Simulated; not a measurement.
**Band-structure calculation of LaAs2 (part 2 of 2)**

The same run, continued: LaAs2 (P2₁/c, 12 atoms in the cell); DFT r2SCAN, scalar-relativistic, plane waves, PAW, no spin polarisation; cutoff 500 eV, 6×4×4 k-mesh, Gaussian smearing of 0.05 eV. The structure derives from a Materials Project entry.

Geometry of the input (Å; fractional positions):
```
4.2595  0.0000  0.0027
0.0000  6.9794  0.0000
-3.0669  0.0000  10.2775
As 0.4662  0.3499  0.1695
As 0.5338  0.8499  0.3305
As 0.5338  0.6501  0.8305
As 0.4662  0.1501  0.6695
As 0.2856  0.6229  0.4511
As 0.7144  0.1229  0.0489
As 0.7144  0.3771  0.5489
As 0.2856  0.8771  0.9511
La 0.9120  0.6859  0.1396
La 0.0880  0.1859  0.3604
La 0.0880  0.3141  0.8604
La 0.9120  0.8141  0.6396
```

**Log, continued**
```
  k-point 2: bands = ["-25.3461", "-25.3461", "-25.3175", "-25.3175", "-25.2817", "-25.2817", "-25.2628", "-25.2628", "-25.2007", "-25.2007", "-25.1822", "-25.1822", "-25.1526", "-25.1526", "-25.1398", "-25.1398", "-25.1355", "-25.1355", "-25.1084", "-25.1084", "-24.7144", "-24.7144", "-24.7142", "-24.7142", "-24.6761", "-24.6761", "-24.6758", "-24.6758", "-24.6664", "-24.6664", "-24.6661", "-24.6661", "-24.5553", "-24.5553", "-24.5549", "-24.5549", "-24.5474", "-24.5474", "-24.5472", "-24.5472", "-22.6937", "-22.6937", "-22.6670", "-22.6670", "-6.3042", "-6.3042", "-6.2046", "-6.2046", "-6.1243", "-6.1243", "-5.9626", "-5.9626", "-5.8838", "-5.8838", "-5.8253", "-5.8253", "-2.0241", "-2.0241", "-0.6271", "-0.6271", "1.2137", "1.2137", "2.6194", "2.6194", "7.0923", "7.0923", "7.5319", "7.5319", "7.9947", "7.9947", "8.2597", "8.2597", "8.4525", "8.4525", "9.2176", "9.2176", "9.4112", "9.4112", "9.7319", "9.7319", "10.4267", "10.4267", "11.7358", "11.7358", "12.2748", "12.2748", "12.4569", "12.4569", "12.8898", "12.8898", "13.1945", "13.1945", "13.3541", "13.3541", "13.4438", "13.4438", "13.5303", "13.5303", "13.5579", "13.5579", "13.5960", "13.5960", "13.6289", "13.6289", "13.6774", "13.6774", "13.7288", "13.7288", "13.7498", "13.7498", "13.8227", "13.8227", "13.8735", "13.8735", "13.9277", "13.9277", "14.0259", "14.0259", "14.4352", "14.4352", "14.7312", "14.7312", "14.9799", "14.9799", "15.2182", "15.2182"]
  k-point 41: bands = ["-25.3429", "-25.3429", "-25.3158", "-25.3158", "-25.2824", "-25.2824", "-25.2667", "-25.2667", "-25.2005", "-25.2005", "-25.1831", "-25.1831", "-25.1521", "-25.1521", "-25.1403", "-25.1403", "-25.1340", "-25.1340", "-25.1091", "-25.1091", "-24.7146", "-24.7146", "-24.7146", "-24.7146", "-24.6759", "-24.6759", "-24.6757", "-24.6757", "-24.6662", "-24.6662", "-24.6662", "-24.6662", "-24.5564", "-24.5564", "-24.5557", "-24.5557", "-24.5471", "-24.5471", "-24.5469", "-24.5469", "-22.6646", "-22.6646", "-22.6587", "-22.6587", "-6.2847", "-6.2847", "-6.2780", "-6.2780", "-6.1494", "-6.1494", "-6.1133", "-6.1133", "-5.9473", "-5.9473", "-5.9122", "-5.9122", "-1.5147", "-1.5147", "-0.3536", "-0.3536", "1.2020", "1.2020", "1.7080", "1.7080", "6.1076", "6.1076", "6.4531", "6.4531", "7.9800", "7.9800", "8.2847", "8.2847", "8.2869", "8.2869", "8.7173", "8.7173", "9.3090", "9.3090", "9.7211", "9.7211", "10.5896", "10.5896", "12.1467", "12.1467", "12.7287", "12.7287", "12.8526", "12.8526", "13.4012", "13.4012", "13.4250", "13.4250", "13.4876", "13.4876", "13.5515", "13.5515", "13.5780", "13.5780", "13.5899", "13.5899", "13.6128", "13.6128", "13.6509", "13.6509", "13.6589", "13.6589", "13.7034", "13.7034", "13.8172", "13.8172", "13.8738", "13.8738", "14.0801", "14.0801", "14.0888", "14.0888", "14.7752", "14.7752", "14.9840", "14.9840", "15.2433", "15.2433", "15.4933", "15.4933", "16.0824", "16.0824"]
--- Löwdin populations: 12 sites ---
  site symbol       q [e]
     0     As     15.2939
     1     As     15.2939
     2     As     15.2939
     3     As     15.2939
     4     As     15.0768
     5     As     15.0768
     6     As     15.0768
     7     As     15.0768
     8     La     10.5603
     9     La     10.5603
    10     La     10.5603
    11     La     10.5603
  spilling = 0.001682 (of n_electrons = 164.000000)
--- Occupation matrices: 4 shells (Löwdin-built; ε = 2.00e-2, provisional) ---
  La8 f_4F: site group C1 (1)
  La8 f_4F -      Tr n = 0.1014  λ = 0.007 0.009 0.010 0.012 0.018 0.020 0.024  [7× z3 0.14 A(1.00)]
  La9 f_4F: site group C1 (1)
  La9 f_4F -      Tr n = 0.1014  λ = 0.007 0.009 0.010 0.012 0.018 0.020 0.024  [7× z3 0.14 A(1.00)]
  La10 f_4F: site group C1 (1)
  La10 f_4F -      Tr n = 0.1014  λ = 0.007 0.009 0.010 0.012 0.018 0.020 0.024  [7× z3 0.14 A(1.00)]
  La11 f_4F: site group C1 (1)
  La11 f_4F -      Tr n = 0.1014  λ = 0.007 0.009 0.010 0.012 0.018 0.020 0.024  [7× z3 0.14 A(1.00)]
  Tr n, λ and their labels are of the run-group-symmetrised matrices; stabiliser: 8 of 8 elements of G0×{1,Θ} (closed), max defect 1.3e-16 at τ = 4.2e-3
```

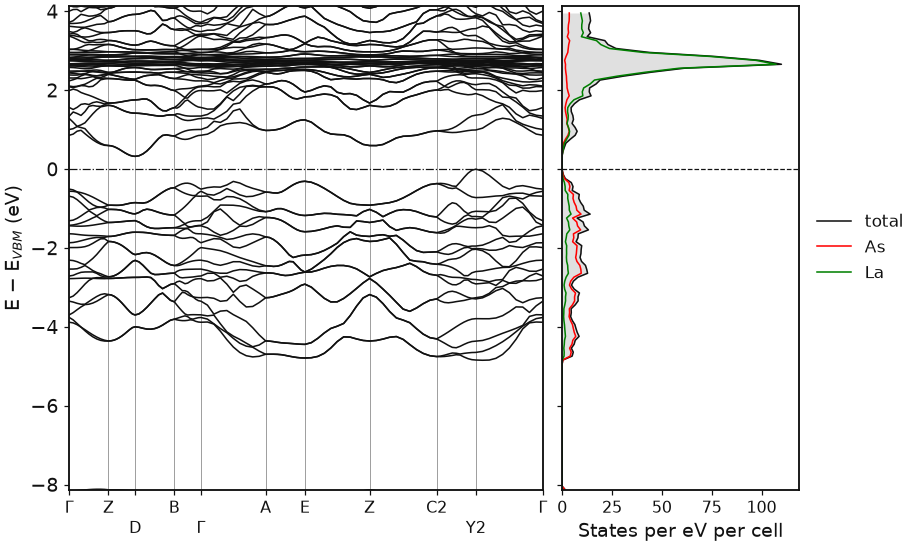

*Band structure along Γ–Z–D–B–Γ–A–E–Z–C2–Y2–Γ and density of states (projected on Löwdin-orthogonalised atomic shells), with energies from the valence-band top.*

There is a gap of 0.33 eV on this path, indirect, from Y2 to D.

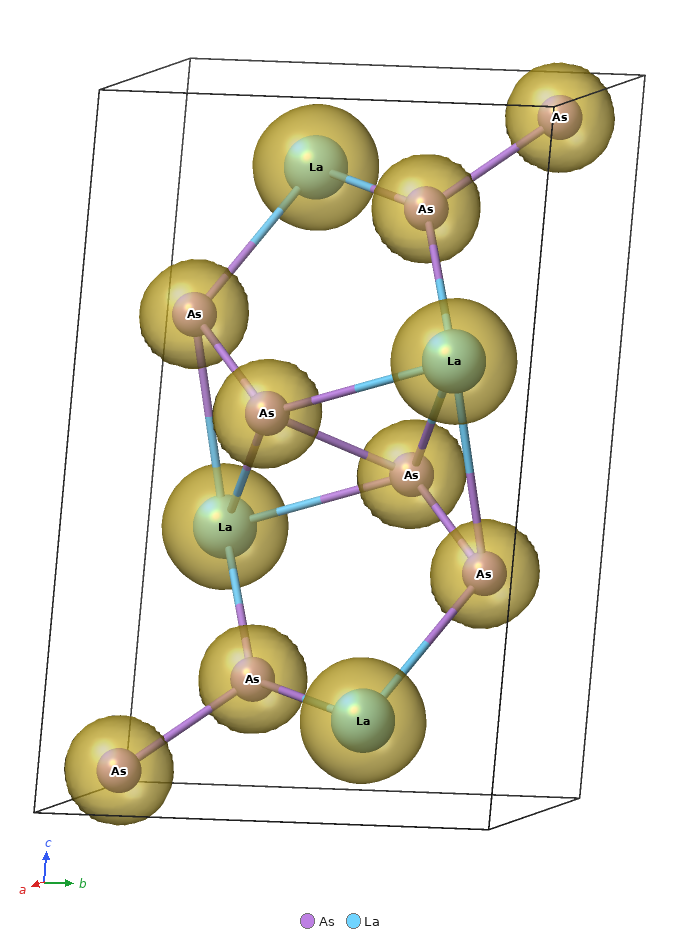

*Isosurface of the valence charge density (pseudo) at 1 e/Å³ (yellow), seen slightly off an axis. Sticks mark near contacts. The outline is the cell set on symmetry axes.*

At this value the density breaks into separate islands; it holds about 65 % of the electrons treated as valence (semicore included). It is pinched off along the As–As (2.47 Å), La–As (3.07 Å), As–As (2.51 Å) and La–As (3.15 Å) contacts. On the grid the lowest density along these lines, outside the cores, is 0.51 e/Å³ (As–As, 2.47 Å), 0.23 e/Å³ (La–As, 3.07 Å), 0.5 e/Å³ (As–As, 2.51 Å) and 0.19 e/Å³ (La–As, 3.15 Å). In a PAW calculation such maps are meaningful between the atoms, not at the nuclei.

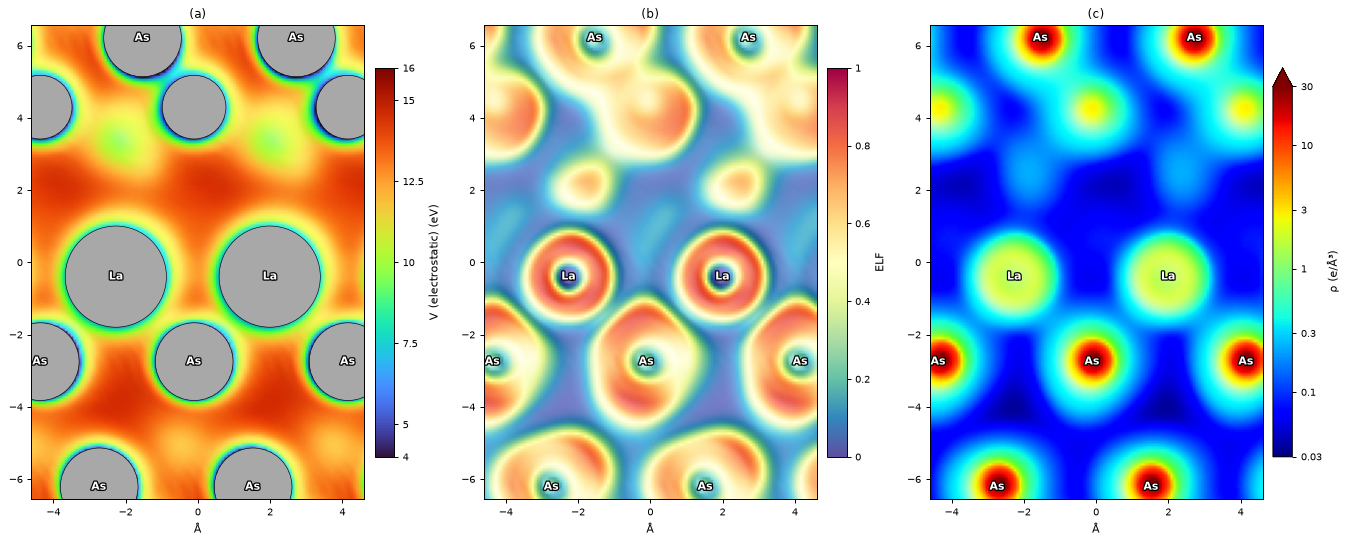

*(a) electrostatic potential energy of an electron; (b) electron localisation function; (c) valence pseudo-density on the (011̄) plane of the conventional cell. Grey discs, where drawn, cover atomic cores.*

The section cuts through As and La sites. La–As (3.15 Å): ρ is about 0.19 e/Å³ halfway; the ELF peaks at about 0.65 in the valence shell of As, 1.0 Å from its nucleus, and drops to about 0.15 between the two atoms. La–As (3.20 Å): the density is about 0.19 e/Å³ at the midpoint; the ELF peaks at about 0.85 in the valence shell of As, 1.1 Å from its nucleus, and drops to about 0.20 between the two atoms. Away from the nuclei the density in this plane falls to 0.03 e/Å³ at its lowest. The strong features right at La lie inside the PAW spheres (semicore, d or f shells) and say nothing about bonding. Outside the cores the potential energy rises away from the atoms and is highest about 2.3 Å from the nearest atoms; outside the discs it spans about 11 eV, and its zero is arbitrary.

**Key numbers**

- outcome: converged
- space group (tolerance 0.01 Å): P2₁/c (14)
- electrons treated: 164
- free energy: −63990.2021 eV
- Fermi energy: 11.056 eV
- gap on the k-point mesh: 0.32 eV
- gap on the band path: 0.32 eV
- pressure: 0.01 GPa
- largest force (length of the vector): 0.001 eV/Å
- hardware: 4 threads of Arm Neoverse V1, 24 GiB of memory available, shared host
- wall time: 4.1 min (CPU time 16 min)
- peak memory: 3.9 GiB
